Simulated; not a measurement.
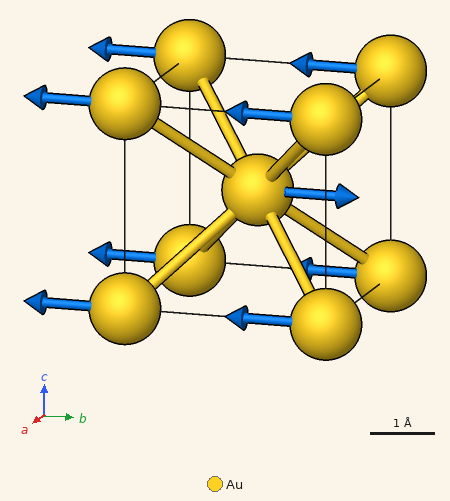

The lowest mode of a crystal of Au, space group Im-3m (No. 229), at the zone centre of a doubled cell. The blue arrows are the displacements of the atoms (eigenvector over the root of the mass), of arbitrary overall length and sign. Style: ball-and-stick. Shown: the conventional cell, slightly off an axis. Lengths and directions refer to the drawn axes.

These are results of an electronic-structure code, DFT LDA, scalar-relativistic, plane waves, PAW, not measurements.

The input:
```yaml
crystal:
  lattice:
    - [0.0, -3.314538, 0.0]
    - [-3.314538, 0.0, 0.0]
    - [0.0, 0.0, -3.314538]
  atoms:
    - { symbol: Au, position: [0.5, 0.5, 0.5] }
    - { symbol: Au, position: [0.0, 0.0, 0.0] }
basis:
  ecutwfc: 420
kpoints:
  mp_grid: { grid: [14, 14, 14] }
hamiltonian:
  xc: lda
scf:
  occupations: { method: gaussian, width: 0.15 }
output:
  eigenvalues: true
phonons:
  method: fd
  supercell: [1, 1, 1]
  amplitude: 0.02
  eigenvectors: true
  dielectric: false
```

Command:
```bash
dft run input.yaml --threads 2 --pin off --max-ram 5120MiB --backend cpu --events-out ev --progress --plain --runs-dir out
```

> Is this crystal at a minimum with respect to the drawn distortion?

Yes: this softest mode has a real frequency, and so have all others here. That speaks for this wave vector alone: the rest of the zone isn't judged here. This is a triply degenerate mode (one member of the set is drawn) at 109 cm⁻¹, the only level (the three translations aside). All motion is along b; atoms of one kind move against one another, with no net shift of their sublattice. It changes sign from one half of the doubled cell to the other: it belongs to the zone boundary, q = (1/2, 1/2, 1/2) in the reciprocal vectors of the undoubled cell.

The LDA phonon run behind this took 13 s (wall time) on 2 threads of Arm Neoverse V1, with a peak memory of 0.54 GiB. The host was shared, and the program was a development build.
